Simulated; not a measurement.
# Calculations on RbNO3

### Relaxation

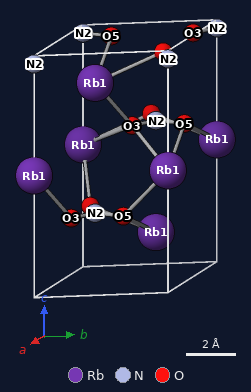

A crystal of RbNO$_{3}$ (set up in R3m), before the relaxation. A ball-and-stick model of the conventional cell (3 times the calculation's cell), seen slightly off an axis. Lengths and directions refer to the drawn axes.

Case: the database's cell, atoms relaxed.

All numbers below come from an electronic-structure code, DFT PBE, scalar-relativistic, plane waves, PAW.

The input:
```yaml
crystal:
  lattice:
    - [2.8197236477, 1.627968207, 3.4602663446]
    - [-2.8197236477, 1.627968207, 3.4602663446]
    - [0.0, -3.255936414, 3.4602663446]
  atoms:
    - { symbol: Rb, position: [0.505086, 0.505086, 0.505086] }
    - { symbol: "N", position: [0.966257, 0.966257, 0.966257] }
    - { symbol: O, position: [0.0951, 0.705558, 0.0951] }
    - { symbol: O, position: [0.705558, 0.0951, 0.0951] }
    - { symbol: O, position: [0.0951, 0.0951, 0.705558] }
basis:
  ecutwfc: 420
kpoints:
  mp_grid: { grid: [6, 6, 6] }
hamiltonian:
  xc: pbe
scf:
  occupations: { method: gaussian, width: 0.02 }
output:
  forces: true
  stress: true
  eigenvalues: true
relax:
  adjacent_minimum: "off"
  f_tol: 0.01
  max_steps: 40
```

Launched with:
```bash
dft run input.yaml --threads 1 --pin off --max-ram 2560MiB --backend cpu --events-out ev --progress --plain --runs-dir out
```

Q: Where does the relaxation end?

A: Over 3 accepted moves (4 points after the start) the energy falls by 8.1 meV per cell of the calculation. Largest force component: 0.25 eV/Å at the start, 0.0023 eV/Å at the end. The line search rejected the trial step at point 2 of the run, counted from 0. Rb1 moves most: 0.085 Å along +c. By element the largest moves are Rb 0.085 Å, N 0.022 Å, O 0.021 Å. The cell doesn't change. Near-neighbour distances that change, for instance: Rb1–O3 2.923 → 3.004 Å, Rb1–O3 (another image) 3.133 → 3.090 Å. Bond angles that change, for instance: Rb1–O3–Rb1 128.3° → 131.7°. The space group stays R3m (No. 160).

Step by step:

```csv
step,"E − E(0), meV/atom","largest force component, eV/Å",note
0,0.00,0.2535,
1,-1.22,0.3021,
2,-0.72,0.4260,rejected
3,-1.60,0.0353,
4,-1.62,0.0023,
```

The end point in the same view:

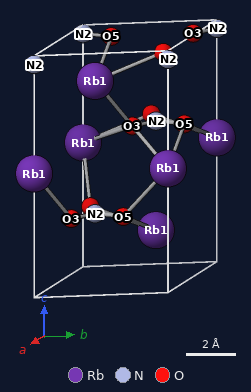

### Relaxation

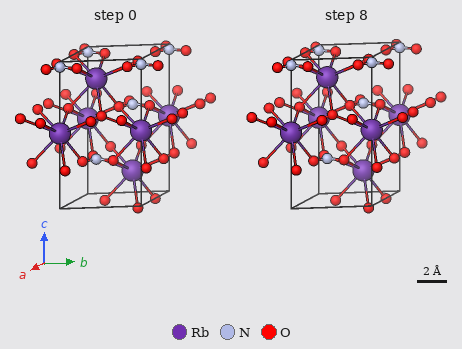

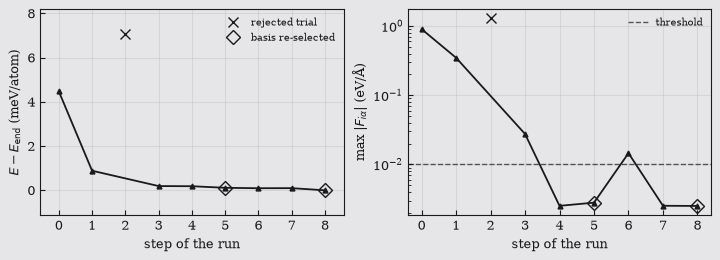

First and last geometry of a relaxation of solid RbNO$_{3}$ (set up in R3m), with the history of the run. A ball-and-stick model of the conventional cell (3 times the calculation's cell), seen slightly off an axis. Lengths and directions refer to the drawn axes.

Case: volume × 1.10, shape and atoms relaxed.

These are results of DFT PBE, scalar-relativistic, plane waves, PAW, not measurements. Settings: plane-wave cutoff 420 eV; k-point mesh 6 × 6 × 6; occupations gaussian; smearing width 0.02 eV; no spin polarisation; cell relaxed at fixed volume; force threshold 0.01 eV/Å; at most 30 steps.

Did the run converge, and what did it change?

Answer. It converged. The atom that moves furthest relative to the cell is the Rb atom (0.010 Å along −c). Largest moves by element: Rb 0.010 Å, O 0.008 Å, N 0.002 Å. The drawn cell changes at constant volume: a = b 5.860 → 5.825 Å (−0.6 %), c 10.647 → 10.774 Å (+1.2 %). Some distances before and after: N–O 1.282 → 1.266 Å, O–Rb 3.112 → 3.119 Å, O–Rb 3.213 → 3.209 Å. The space group stays R3m (No. 160). After 5 accepted moves (8 points after the start) the energy has fallen by 4.5 meV per atom. The largest force component goes from 0.9 to 0.0025 eV/Å. The pressure goes from −2.69 to −0.93 GPa. The line search rejected the trial step at point 2 of the run, counted from 0. At 2 points the geometry stayed and the basis and grid were re-selected for the new cell (energy shift of 0.1 meV per atom at most each time). Cost: 17 s on 1 thread of AMD EPYC 9R45 96-Core Processor (Zen 5), with other jobs on the host, peak memory 0.37 GiB.

```tsv
step	E − E(0), meV/atom	largest force component, eV/Å	pressure, GPa	note
0	0.00	0.9046	-2.69	
1	-3.59	0.3483	-1.63	
2	2.60	1.2995	-0.49	rejected
3	-4.29	0.0276	-0.92	
4	-4.29	0.0025	-0.96	
5	-4.36	0.0028	-0.95	same geometry, new basis
6	-4.38	0.0146	-0.97	
7	-4.38	0.0025	-0.94	
8	-4.48	0.0025	-0.93	same geometry, new basis
```

### A change

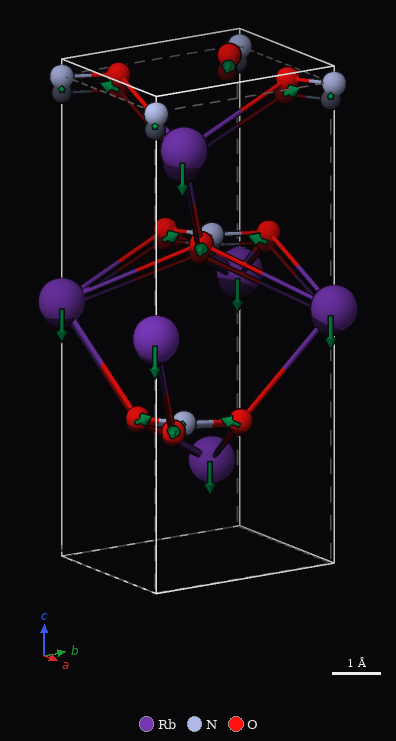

Solid RbNO3 (set up in R3m), drawn pale, and a changed version of it, drawn solid. The green arrows show how the atoms are displaced (without the part that the change of the cell carries along), magnified 30 times. A ball-and-stick model of the conventional cell (3 times the calculation's cell), seen slightly off an axis. Lengths and directions refer to the drawn axes.

All numbers below come from DFT PBE, scalar-relativistic, plane waves, PAW. Settings: plane-wave cutoff 420 eV; k-point mesh 6 × 6 × 6; occupations gaussian; smearing width 0.02 eV; no spin polarisation.

**What was done to the structure, and with what result?**

The volume is changed by +6.0 %. The cell's shape and the atoms are relaxed at that volume. The energy rises by 2.3 meV per atom. Pressure: 0.0 GPa before, −0.6 GPa after. The volume changes by +6.0 %, with a = b 5.716 → 5.788 Å (+1.3 %), c 10.171 → 10.517 Å (+3.4 %). The Rb atom moves most relative to the cell: 0.025 Å along −c. Largest moves by element: Rb 0.025 Å, O 0.016 Å, N 0.006 Å. Among the bonded contacts that change: O–Rb 3.112 → 3.174 Å, O–Rb 3.013 → 3.073 Å. The space group stays R3m (No. 160).
